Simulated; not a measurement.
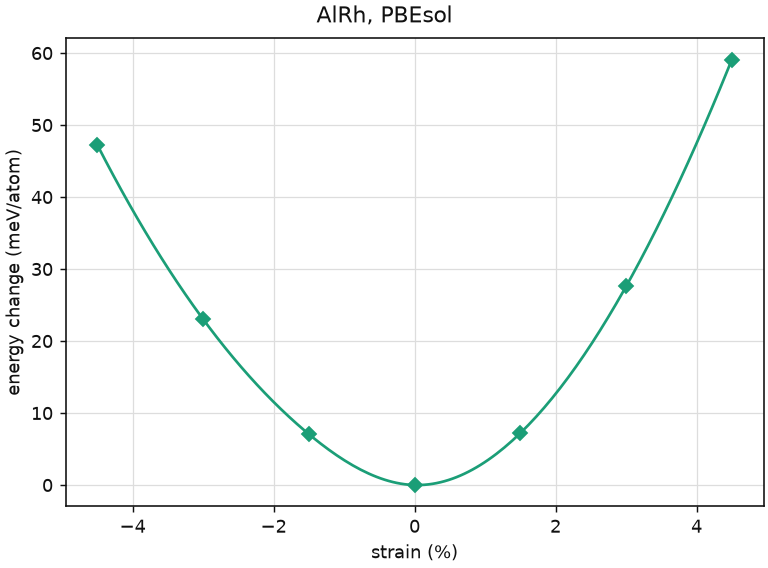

The figure shows the energy change against strain for AlRh, space group Pm-3m (No. 221).

Structure:
```yaml
crystal:
  lattice:
    - [2.97171, 0.00000, 0.00000]
    - [0.00000, 2.97171, 0.00000]
    - [0.00000, 0.00000, 2.97171]
  atoms:
    - { symbol: Al, position: [0.00000, 0.00000, 0.00000] }
    - { symbol: Rh, position: [0.50000, 0.50000, 0.50000] }
```

Method: energy, stress and cell of a relaxed crystal along a series of strains, atoms and what the cell freedom names relaxed within the symmetry; stress is positive in compression; plane waves with PAW datasets, Γ-centred k mesh; energies extrapolated to zero smearing. Level: PBEsol, no spin polarisation.

wave cutoff 420 eV; k mesh 14×14×14; occupations Gaussian; smearing width 0.1 eV; strain kind biaxial in the ab plane; cell freedom length and tilt of c free.

From this curve and the settings, what does the calculation give for the volume change, c/a and stress xx at the same points?

The volume change rises from −2.90 % at strain −4.5 % to 5.91 % at 4.5 %. The c/a falls from 1.1148 at strain −4.5 % to 0.9281 at 4.5 %. The stress xx falls from 12.25 GPa at strain −4.5 % to −14.72 GPa at 4.5 %, and changes sign near 0.0 %.

```csv
strain (%),volume change (%),c/a,stress xx (GPa)
-4.5,-2.90,1.1148,12.25
-3.0,-1.88,1.0751,7.57
-1.5,-1.44,1.0313,5.04
0.0,0.00,1.0000,0.00
1.5,1.89,0.9744,-5.56
3.0,3.86,0.9505,-10.41
4.5,5.91,0.9281,-14.72
```

Wall times with 2 atoms in the input: PBEsol single point, 2 s; PBEsol cell relaxation (6 runs), 13 to 19 s each. They ran on one thread (processor not recorded). Each time covers all that its run computed. The program was a development build.
